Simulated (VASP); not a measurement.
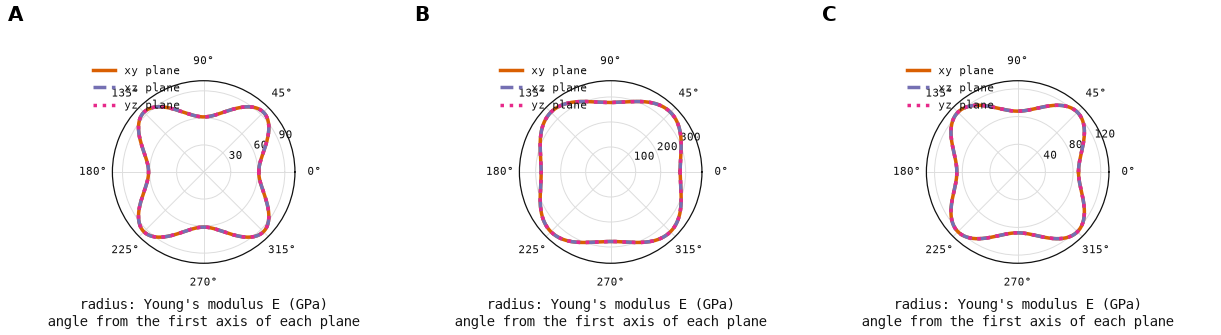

Each panel shows the Young's modulus as a function of direction in the xy, xz and yz planes for one of these solids: GaAs, F-43m (No. 216), 22.8 Å³/atom; InP, F-43m (No. 216), 25.7 Å³/atom; MgO, Fm-3m (No. 225), 9.2 Å³/atom.

How it was computed, with VASP 6.6.1: plane-wave DFT, no spin polarisation; elastic constants in Voigt order on the axes of the given cell. Level: r2SCAN.

> Match the panels to the solids.

A is InP (E along x, y, z: 61.1, 61.1, 61.1 GPa); B is MgO (E along x, y, z: 278, 278, 278 GPa); C is GaAs (E along x, y, z: 87.8, 87.8, 87.8 GPa).

Time and hardware: 3 timed runs behind this (r2SCAN elastic-constant; inputs of 2 atoms) needed 25 to 69 min of wall time each, on one MPI rank of various Intel Xeon processors. The hosts were shared with other jobs, which can slow a run.
